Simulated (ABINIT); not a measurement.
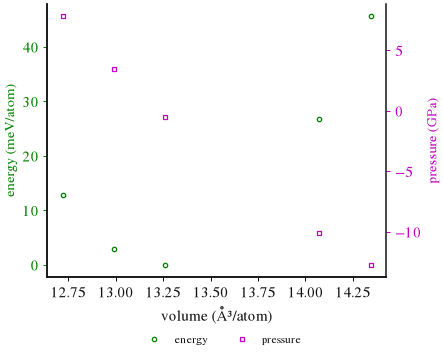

The figure shows the energy and pressure against volume for LuN, space group Fm-3m (No. 225).

Cell as given: a = 3.370 Å, b = 3.370 Å, c = 3.370 Å, α = 60.00°, β = 60.00°, γ = 60.00°; 2 atoms.

Calculation (ABINIT 10.8.3): plane-wave DFT, no spin polarisation; energies at scaled volumes of the given cell, shape and fractions fixed, counted from the fit's minimum, third-order Birch-Murnaghan fit. Level: PBEsol.

- k mesh: 10×10×10
- occupations: Fermi–Dirac
- smearing width: 0.05 eV
- potentials: JTH PAW PBE v2.0
- wave cutoff: 707.5 eV
- program settings: ecut fine grid 1306.15 eV

The points at volume 13.53 Å³/atom and 13.80 Å³/atom are left out of the plot. What values does the calculation give there?

```csv
volume (Å³/atom),energy (meV/atom),pressure (GPa)
13.53,3.43,-4.02
13.80,12.54,-7.22
```

Limits of the calculation: pressures at fixed basis lie under the slope of the energies.

Time and hardware: a run of the PBEsol equation of state behind this (2 atoms in its input) needed 12 min on one thread of Arm Neoverse V1. The command was `abinit run.abi > log 2>&1`. The host was shared, so the time is rough.
